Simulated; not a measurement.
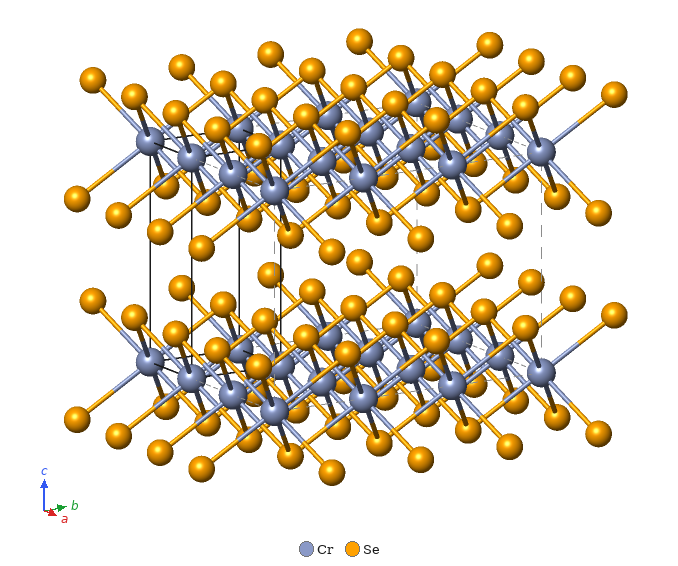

We look at a ball-and-stick model of the crystal slightly off an axis. 3×3×1 cells are drawn; the solid outline is the conventional unit cell. Some neighbours outside the box are added. Cell: a = 3.512 Å, b = 3.512 Å, c = 5.869 Å, α = 90.00°, β = 90.00°, γ = 120.00°.

Explain the picture.

The stoichiometry is CrSe2. The space group is P-3m1 (No. 164); the lattice is primitive hexagonal. It belongs to the family called cadmium iodide (CdI₂, 1T) type. The cell comprises 1 formula unit: 1 Cr, 2 Se. About every Cr there are six Se in an octahedral arrangement at about 2.5 Å. Se is linked to three Cr in a trigonal pyramidal arrangement at about 2.5 Å. The contacts within bonding distance build CrSe2 layers parallel to (001).

Starting structure: a structure listed in the Materials Project. Earlier steps of the study may have refined or changed the cell and positions. It went into a calculation with the program.

Timing: a run of the PBE single point behind this (3 atoms in its input) took 50 s (wall time) on one thread (processor not recorded). The program was a development build.
